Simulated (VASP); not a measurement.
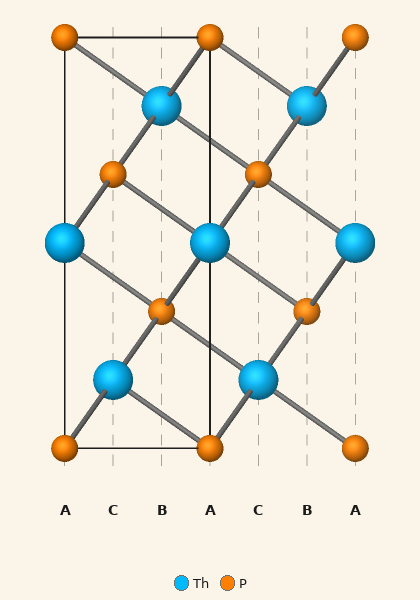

The picture looks along a close-packed row of the hexagonal mesh; [111] points upwards. The dashed lines mark the three columns A (0, 0), B (1/3, 2/3) and C (2/3, 1/3). The box is the hexagonal cell of the face-centred cubic lattice. The sequence starts with the first layer at or above the cell's origin.

ThP (space group Fm-3m, No. 225). Coordinates: an entry of the Crystallography Open Database, as set up for an electronic-structure calculation.

List the layers of one repeat.

Answer. P(A) – Th(C) – P(B) – Th(A) – P(C) – Th(B) (six layers in 10.09 Å).

How are the P layers alone stacked?

Answer. P layers alone: ABC, the cubic close-packed type.

Which positions between or in the P layers do the other atoms fill?

Answer. Th: three octahedral sites, counted in one hexagonal cell.

Cost: the PBE single point behind this (2 atoms in its input) took 65 s of wall time on one MPI rank of AMD EPYC 7R43 (Zen 3). The command was `mpirun -np 1 vasp_std > vasp.out`. The host was shared, so the time is rough.
